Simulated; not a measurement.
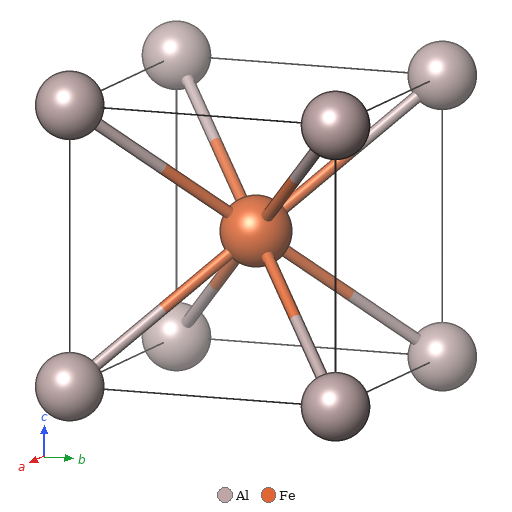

System: AlFe, space group Pm-3m (No. 221). The picture shows the conventional cell.

The given structure:
```
CELL_PARAMETERS angstrom
2.91000 0.00000 0.00000
0.00000 2.91000 0.00000
0.00000 0.00000 2.91000
ATOMIC_POSITIONS crystal
Al 0.00000 0.00000 0.00000
Fe 0.50000 0.50000 0.50000
```

Computed with an electronic-structure code: volume and cell lengths of one structure relaxed by several density functionals; plane waves with PAW datasets, Γ-centred k mesh. All runs: collinear spin. The state reached is ferromagnetic.

occupations Gaussian; smearing width 0.1 eV.

The space group named is that of the starting cell.

Describe the result: the volume by functional. The cases: PBE; PBEsol; PBE+D3(BJ).

PBE+D3(BJ) gives 11.501 Å³/atom, PBEsol 11.515 Å³/atom and PBE 11.874 Å³/atom.

| functional | volume (Å³/atom) |
| --- | --- |
| PBE | 11.874 |
| PBEsol | 11.515 |
| PBE+D3(BJ) | 11.501 |

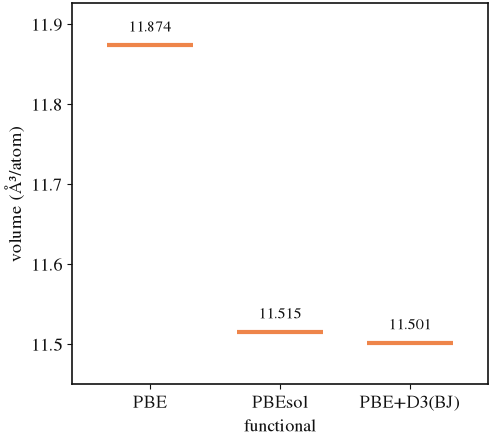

Time and hardware: 3 of the runs behind this (inputs of 2 atoms) took 28 to 33 s of wall time each, on one thread of AMD EPYC 7R43 (Zen 3) or Arm Neoverse V1. The hosts were shared, so the times are rough. The program was a development build.
